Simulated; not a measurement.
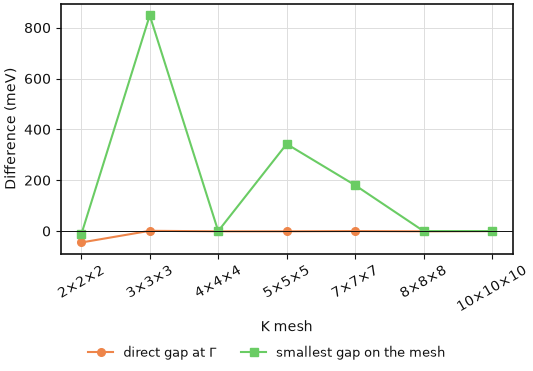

Gaps of RbCaH₃, space group P1 (No. 1), 5 atoms in the cell, atoms moved at random, drawn with an rms of 0.05 Å (a = 4.55 Å, b = 4.55 Å, c = 4.55 Å, α = 90.00°, β = 90.00°, γ = 90.00°) as the k mesh is raised, all else fixed. The plot shows differences from the last run, and for the smallest gap from the finest mesh that holds both band edges. Method: LDA, built-in PAW, no spin polarisation, no spin-orbit coupling, 420 eV cutoff, Fermi-Dirac smearing of 0.05 eV.

Question: How well are these gaps converged with the k mesh?

Answer: The direct gap at Γ starts −45 meV from the last run and stays within 10 meV of it from 3×3×3 on. The smallest gap needs the band edges (M) on the mesh. The meshes that have them give 2.918 eV (2×2×2), 2.931 eV (4×4×4), 2.931 eV (8×8×8) and 2.931 eV (10×10×10), the last being the best value; the others give 3.779 eV (3×3×3), 3.274 eV (5×5×5) and 3.111 eV (7×7×7).

| k mesh | direct gap at Γ (eV) | smallest gap on the mesh (eV) |
| --- | --- | --- |
| 2×2×2 | 6.211 | 2.918 |
| 3×3×3 | 6.257 | 3.779 |
| 4×4×4 | 6.255 | 2.931 |
| 5×5×5 | 6.255 | 3.274 |
| 7×7×7 | 6.256 | 3.111 |
| 8×8×8 | 6.255 | 2.931 |
| 10×10×10 | 6.256 | 2.931 |

The PAW data sets were made with another functional. LDA, GGA and most meta-GGA functionals understate gaps.

Cost: 7 timed runs behind this took 0.6 to 33 s of wall time each (median 4 s), on 2 threads of Arm Neoverse V1. Launch command: `dft run input.yaml --threads 2 --pin off --max-ram 5632MiB --backend cpu --events-out ev --progress --plain --runs-dir out`. The hosts were shared, so the times are rough. The program was a development build.
